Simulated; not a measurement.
System: zincblende ZnO, space group F-43m, 2 atoms in the primitive cell. The cell is scaled uniformly. Computed with an electronic-structure code: PBE, built-in PAW set, no spin polarisation, no spin-orbit coupling, 10×10×10 k mesh, 420 eV cutoff, Fermi-Dirac smearing of 0.02 eV.

At 12.40 Å³/atom the lowest conduction level lies 0.63 eV (Γ) above the valence top at Γ.

Question: How does this level move from 11.78 Å³/atom to 13.02 Å³/atom?

Answer: Γ falls by 0.14 eV. A straight line against ln V has a slope of −1.4 eV at Γ.

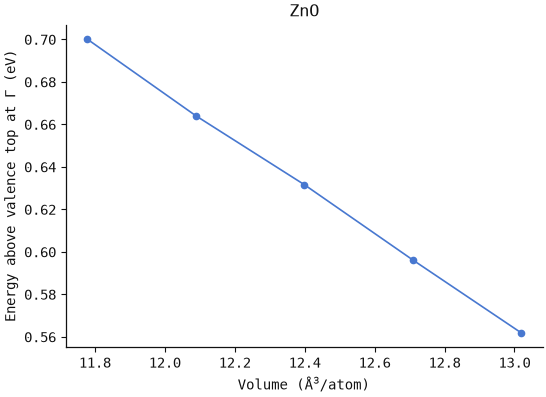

Lowest conduction level at Γ, counted from the valence-band top at Γ.

```
       volume  Γ (eV)  pressure (GPa)
11.78 Å³/atom    0.70             6.3
12.09 Å³/atom    0.66             2.5
12.40 Å³/atom    0.63            −0.9
12.71 Å³/atom    0.60            −3.8
13.02 Å³/atom    0.56            −6.4
```

LDA, GGA and most meta-GGA functionals understate gaps. The usual form of ZnO is wurtzite.

Run times: 5 timed runs behind this (inputs of 2 atoms) took 1 to 10 s of wall time each (median 1 s), on one thread (processor not recorded). The program was a development build.
